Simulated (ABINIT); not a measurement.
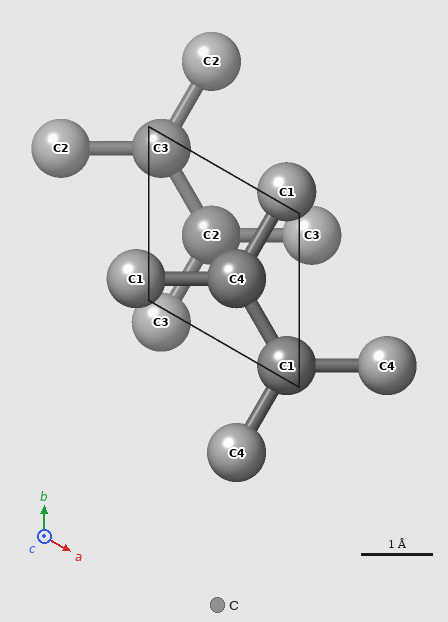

Fig. 1: The input geometry (ball-and-stick view of the cell of the calculation, along the c axis; neighbours outside the cell are drawn fainter; atoms are numbered from 1 in the order of the input). Near neighbours in the crystal (not all of them lie inside the picture): C has 3 C at 1.42 Å.

**C: oneshot calculation (part 1 of 2)**

System: C (Cmme, 4 atoms in the cell).
Method: Kohn-Sham DFT of a periodic cell, AM05, PseudoDojo NC SR PBEsol v0.4.1 standard, no spin polarisation (ABINIT 10.8.3).

The structure derives from a Materials Project entry.

**The input**
```
# Datasets
ndtset 3

# Pseudopotentials
pp_dirpath "./"
pseudos "C.upf"

# Structure
acell 3*1.0
rprim
     2.3206743312    -4.0195642899     0.0000000000
     2.3206743312     4.0195642899     0.0000000000
     0.0000000000     0.0000000000    13.5555114850
ntypat 1
znucl 6
natom 4
typat 1 1 1 1
chkprim 0
chksymtnons 0
tolsym 1.0e-6
xred
   0.9166205400   0.0833794600   0.7531376000
   0.4166205400   0.5833794600   0.2468624000
   0.0833794600   0.9166205400   0.2468624000
   0.5833794600   0.4166205400   0.7531376000

# Plane-wave basis
ecut 41.0

# k points
kptopt 1
ngkpt 8 8 2
nshiftk 1
shiftk 0.0 0.0 0.0
istwfk *1

# Exchange and correlation
ixc -120135

# Bands and occupations
occopt 1

# SCF cycle
nstep 80
diemac 6.0

# Output
iomode 3
prteig 0
prtebands 0

# Dataset 1: ground state
nband1 8
tolvrs1 1.0e-12
prtden1 1
prtwf1 0

# Dataset 2: empty bands at fixed density
iscf2 -2
getden2 1
nband2 20
nbdbuf2 4
tolwfr2 1.0e-12
nstep2 120
prtden2 0

# Dataset 3: self-energy
optdriver3 4
getwfk3 2
nband3 16
ecutsigx3 41.0
ecutwfn3 41.0
symsigma3 1
gwcalctyp3 5
ixc_sigma3 40
getden3 1
fftgw3 01
gw_qprange3 0
```

Machine: 1 thread of Arm Neoverse V1, 24 GiB of memory available, shared host.

Run as:
```bash
abinit run.abi > log 2>&1
```

**What the program printed**
```
.Version 10.8.3 of ABINIT
 DATASET    1 : space group Cm m a (# 67); Bravais oC (1-face-center ortho.)
================================================================================
 Values of the parameters that define the memory need for DATASET  1.
     intxc =       0    ionmov =       0      iscf =       7    lmnmax =       4
     lnmax =       4     mgfft =      80  mpssoang =       2    mqgrid =    3908
     natom =       4  nloc_mem =       1    nspden =       1   nspinor =       1
    nsppol =       1      nsym =       8    n1xccc =    2501    ntypat =       1
    occopt =       1   xclevel =       2
       mpw =        3187          nfft =       72000          nkpt =          42
================================================================================
================================================================================

 DATASET    2 : space group Cm m a (# 67); Bravais oC (1-face-center ortho.)
================================================================================
 Values of the parameters that define the memory need for DATASET  2.
     intxc =       0    ionmov =       0      iscf =      -2    lmnmax =       4
     lnmax =       4     mgfft =      80  mpssoang =       2    mqgrid =    3908
     natom =       4  nloc_mem =       1    nspden =       1   nspinor =       1
    nsppol =       1      nsym =       8    n1xccc =    2501    ntypat =       1
    occopt =       1   xclevel =       2
       mpw =        3187          nfft =       72000          nkpt =          42
================================================================================
================================================================================

 DATASET    3 : space group Cm m a (# 67); Bravais oC (1-face-center ortho.)
================================================================================
 Values of the parameters that define the memory need for DATASET  3.
     intxc =       0    ionmov =       0      iscf =       7    lmnmax =       4
     lnmax =       4     mgfft =      80  mpssoang =       2    mqgrid =    3908
     natom =       4  nloc_mem =       1    nspden =       1   nspinor =       1
    nsppol =       1      nsym =       8    n1xccc =    2501    ntypat =       1
    occopt =       1   xclevel =       0
       mpw =        3187          nfft =       72000          nkpt =          42
================================================================================
================================================================================

--------------------------------------------------------------------------------
------------- Echo of variables that govern the present computation ------------
--------------------------------------------------------------------------------
 -outvars: echo values of preprocessed input variables --------
            acell      1.0000000000E+00  1.0000000000E+00  1.0000000000E+00 Bohr
              amu      1.20110000E+01
          chkprim           0
      chksymtnons           0
           diemac      6.00000000E+00
             ecut      4.10000000E+01 Hartree
         ecutsigx1     0.00000000E+00 Hartree
         ecutsigx2     0.00000000E+00 Hartree
         ecutsigx3     4.10000000E+01 Hartree
          ecutwfn1     0.00000000E+00 Hartree
          ecutwfn2     0.00000000E+00 Hartree
          ecutwfn3     4.10000000E+01 Hartree
            fftgw1         21
            fftgw2         21
            fftgw3          1
           getden1          0
           getden2          1
           getden3          1
           getwfk1          0
           getwfk2          0
           getwfk3          2
        gwcalctyp1          0
        gwcalctyp2          0
        gwcalctyp3          5
             iscf1          7
             iscf2         -2
             iscf3          7
              ixc     -120135
        ixc_sigma1          1
        ixc_sigma2          1
        ixc_sigma3         40
           jdtset        1    2    3
                       outvar_i_n : Printing only first  50 k-points.
         kptrlatt        8    0    0      0    8    0      0    0    2
          kptrlen      2.71110230E+01
            natom           4
            nband1          8
            nband2         20
            nband3         16
          nbandhf           8
           nbdbuf1          0
           nbdbuf2          4
           nbdbuf3          0
           ndtset           3
            ngfft          30      30      80
             nkpt          42
           nkpthf         128
          npwsigx1          0
          npwsigx2          0
          npwsigx3       3171
            nstep1         80
            nstep2        120
            nstep3         80
             nsym           8
           ntypat           1
        optdriver1          0
        optdriver2          0
        optdriver3          4
           prtden1          1
           prtden2          0
           prtden3          1
        prtebands           0
           prteig           0
            prtwf1          0
            prtwf2          1
            prtwf3          1
            rprim      2.3206743312E+00 -4.0195642899E+00  0.0000000000E+00
                       2.3206743312E+00  4.0195642899E+00  0.0000000000E+00
                       0.0000000000E+00  0.0000000000E+00  1.3555511485E+01
          spgroup          67
           tolsym      1.00000000E-06
           tolvrs1     1.00000000E-12
           tolvrs2     0.00000000E+00
           tolvrs3     0.00000000E+00
           tolwfr1     0.00000000E+00
           tolwfr2     1.00000000E-12
           tolwfr3     0.00000000E+00
            typat      1  1  1  1
          usefock1          0
          usefock2          0
          usefock3          1
           xangst      1.2280479692E+00 -1.7723552869E+00  5.4024576613E+00
                       1.2280479692E+00  3.5470653163E-01  1.7708100939E+00
                       1.2280479692E+00  1.7723552869E+00  1.7708100939E+00
                       1.2280479692E+00 -3.5470653163E-01  5.4024576613E+00
            xcart      2.3206743312E+00 -3.3492660900E+00  1.0209165387E+01
                       2.3206743312E+00  6.7029819985E-01  3.3463460984E+00
                       2.3206743312E+00  3.3492660900E+00  3.3463460984E+00
                       2.3206743312E+00 -6.7029819985E-01  1.0209165387E+01
             xred      9.1662054000E-01  8.3379460000E-02  7.5313760000E-01
                       4.1662054000E-01  5.8337946000E-01  2.4686240000E-01
                       8.3379460000E-02  9.1662054000E-01  2.4686240000E-01
                       5.8337946000E-01  4.1662054000E-01  7.5313760000E-01
            znucl        6.00000

================================================================================

 chkinp: Checking input parameters for consistency, jdtset=   1.

 chkinp: Checking input parameters for consistency, jdtset=   2.

 chkinp: Checking input parameters for consistency, jdtset=   3.

================================================================================
== DATASET  1 ==================================================================

--- !DatasetInfo
iteration_state: {dtset: 1, }
dimensions: {natom: 4, nkpt: 42, mband: 8, nsppol: 1, nspinor: 1, nspden: 1, mpw: 3187, }
cutoff_energies: {ecut:  41.0, pawecutdg:  -1.0, }
electrons: {nelect:   1.60000000E+01, charge:   0.00000000E+00, occopt:   1.00000000E+00, tsmear:   1.00000000E-02, }
meta: {optdriver: 0, ionmov: 0, optcell: 0, iscf: 7, paral_kgb: 0, }
...

 Real(R)+Recip(G) space primitive vectors, cartesian coordinates (Bohr,Bohr^-1):
 R(1)=  2.3206743 -4.0195643  0.0000000  G(1)=  0.2154546 -0.1243916  0.0000000
 R(2)=  2.3206743  4.0195643  0.0000000  G(2)=  0.2154546  0.1243916  0.0000000
 R(3)=  0.0000000  0.0000000 13.5555115  G(3)=  0.0000000  0.0000000  0.0737707
 Unit cell volume ucvol=  2.5289432E+02 bohr^3
 Angles (23,13,12)=  9.00000000E+01  9.00000000E+01  1.20000475E+02 degrees

 getcut: wavevector=  0.0000  0.0000  0.0000  ngfft=  30  30  80
         ecut(hartree)=     41.000   => boxcut(ratio)=   2.04747

--- Pseudopotential description ------------------------------------------------
- pspini: atom type   1  psp file is ./C.upf
   6.00000   4.00000  180301                  znucl, zion, pspdat
12 -116133 1 -1 1248                          pspcod,pspxc,lmax,lloc,mmax
     nproj     2     2

   2.78341915E+02                                ecore*ucvol(ha*bohr**3)
--------------------------------------------------------------------------------

================================================================================

--- !BeginCycle
iteration_state: {dtset: 1, }
solver: {iscf: 7, nstep: 80, nline: 4, wfoptalg: 0, }
tolerances: {tolvrs: 1.00E-12, }
...

     iter   Etot(hartree)      deltaE(h)  residm     vres2
 ETOT  1  -23.882067271381    -2.388E+01 2.860E-01 5.031E+02
 ETOT  2  -23.980687662015    -9.862E-02 8.679E-03 5.496E+00
 ETOT  3  -23.981202657431    -5.150E-04 6.207E-04 9.529E-01
 ETOT  4  -23.981246216009    -4.356E-05 1.219E-05 2.269E-02
 ETOT  5  -23.981247547783    -1.332E-06 1.875E-06 3.200E-03
 ETOT  6  -23.981247773572    -2.258E-07 1.748E-07 6.519E-05
 ETOT  7  -23.981247796932    -2.336E-08 3.520E-08 6.412E-06
 ETOT  8  -23.981247800347    -3.415E-09 3.871E-09 7.345E-08
 ETOT  9  -23.981247800883    -5.356E-10 9.756E-10 2.786E-08
 ETOT 10  -23.981247800972    -8.896E-11 1.045E-10 7.494E-10
 ETOT 11  -23.981247800987    -1.521E-11 3.013E-11 2.306E-10
 ETOT 12  -23.981247800989    -1.727E-12 2.974E-12 2.658E-12
 ETOT 13  -23.981247800989    -8.598E-13 9.451E-13 2.909E-12
 ETOT 14  -23.981247800989     5.009E-13 9.306E-14 5.055E-13

 At SCF step   14       vres2   =  5.06E-13 < tolvrs=  1.00E-12 =>converged.

 Cartesian components of stress tensor (hartree/bohr^3)
  sigma(1 1)= -6.89775355E-05  sigma(3 2)=  0.00000000E+00
  sigma(2 2)= -7.57962383E-05  sigma(3 1)=  0.00000000E+00
  sigma(3 3)= -4.33989023E-05  sigma(2 1)=  0.00000000E+00

--- !ResultsGS
iteration_state: {dtset: 1, }
comment   : Summary of ground state results
lattice_vectors:
- [  2.3206743,  -4.0195643,   0.0000000, ]
- [  2.3206743,   4.0195643,   0.0000000, ]
- [  0.0000000,   0.0000000,  13.5555115, ]
lattice_lengths: [   4.64138,    4.64138,   13.55551, ]
lattice_angles: [ 90.000,  90.000, 120.000, ] # degrees, (23, 13, 12)
lattice_volume:   2.5289432E+02
convergence: {deltae:  5.009E-13, res2:  5.055E-13, residm:  9.306E-14, diffor: null, }
etotal    :  -2.39812478E+01
entropy   :   0.00000000E+00
fermie    :   1.44746489E-01
cartesian_stress_tensor: # hartree/bohr^3
- [ -6.89775355E-05,   0.00000000E+00,   0.00000000E+00, ]
- [  0.00000000E+00,  -7.57962383E-05,   0.00000000E+00, ]
- [  0.00000000E+00,   0.00000000E+00,  -4.33989023E-05, ]
pressure_GPa:   1.8454E+00
xred      :
- [  9.1662E-01,   8.3379E-02,   7.5314E-01,  C]
- [  4.1662E-01,   5.8338E-01,   2.4686E-01,  C]
- [  8.3379E-02,   9.1662E-01,   2.4686E-01,  C]
- [  5.8338E-01,   4.1662E-01,   7.5314E-01,  C]
cartesian_forces: # hartree/bohr
- [  1.81770352E-20,  -8.90061506E-04,  -1.22841840E-04, ]
- [  1.81770352E-20,  -8.90061506E-04,   1.22841840E-04, ]
- [ -1.81770352E-20,   8.90061506E-04,   1.22841840E-04, ]
- [ -1.81770352E-20,   8.90061506E-04,  -1.22841840E-04, ]
force_length_stats: {min:   8.98498527E-04, max:   8.98498527E-04, mean:   8.98498527E-04, }
...

 Integrated electronic density in atomic spheres:
```
